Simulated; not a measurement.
Input file:

```
crystal:
  lattice:
    - [0.0, 2.9429534649, 2.9429534649]
    - [2.9429534649, 0.0, 2.9429534649]
    - [2.9429534649, 2.9429534649, 0.0]
  atoms:
    - { symbol: Cd, position: [0.0, 0.0, 0.0] }
    - { symbol: S, position: [0.25, 0.25, 0.25] }
basis:
  ecutwfc: 420
kpoints:
  mp_grid: { grid: [8, 8, 8] }
hamiltonian:
  xc: pbe
scf:
  occupations: { method: gaussian, width: 0.02 }
output:
  forces: true
  stress: true
  eigenvalues: true
  write_density: true
  write_potential: true
  elf: true
  volumetric_format: npy
relax:
  adjacent_minimum: "off"
  f_tol: 0.01
  max_steps: 80
  cell: { stress_tol: 0.05 }
```

Launched as:

```sh
dft run input.yaml --threads 1 --pin off --max-ram 2560MiB --backend cpu --events-out ev --progress --plain --runs-dir out
```

Below, planes, directions and counts refer to the conventional cell (a = 5.93 Å, b = 5.93 Å, c = 5.93 Å, α = 90.00°, β = 90.00°, γ = 90.00°).

The fields are those of the relaxed geometry.

Space group F-43m; a cell that goes back to a database of computed crystals (as listed there, or changed since), not necessarily the ambient phase; started from the database_216 prototype, which need not be the ambient phase.

Theory: DFT PBE, scalar-relativistic, plane waves, PAW.

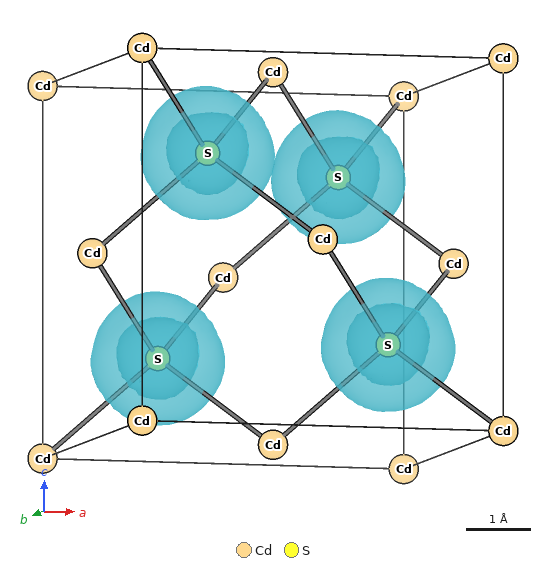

CdS. Isosurface of the electron localisation function at 0.8 (cyan), seen at an oblique angle. Only the valence region is drawn (cores and ρ < 0.01 e/Å³ removed). Sticks mark near contacts.

In a PAW calculation such maps are meaningful between the atoms, not at the nuclei.

Question: Describe the localisation domains.

Answer: At this value the surface marks out four regions wrapped around S (the valence shell of each), counted in one cell of 8 atoms. Any copies at cell faces, edges or corners count once.

Values along some short contacts:
Cd–S (2.57 Å): the ELF peaks at about 0.90 in the valence shell of S, 0.8 Å from its nucleus, and is about 0.35 at the midpoint.

Time and hardware: the PBE cell relaxation behind this (2 atoms in its input) took 6.5 s of wall time on one thread of Intel Xeon 6975P-C (Granite Rapids), with a peak memory of 0.39 GiB. The host was shared, and the program was a development build.
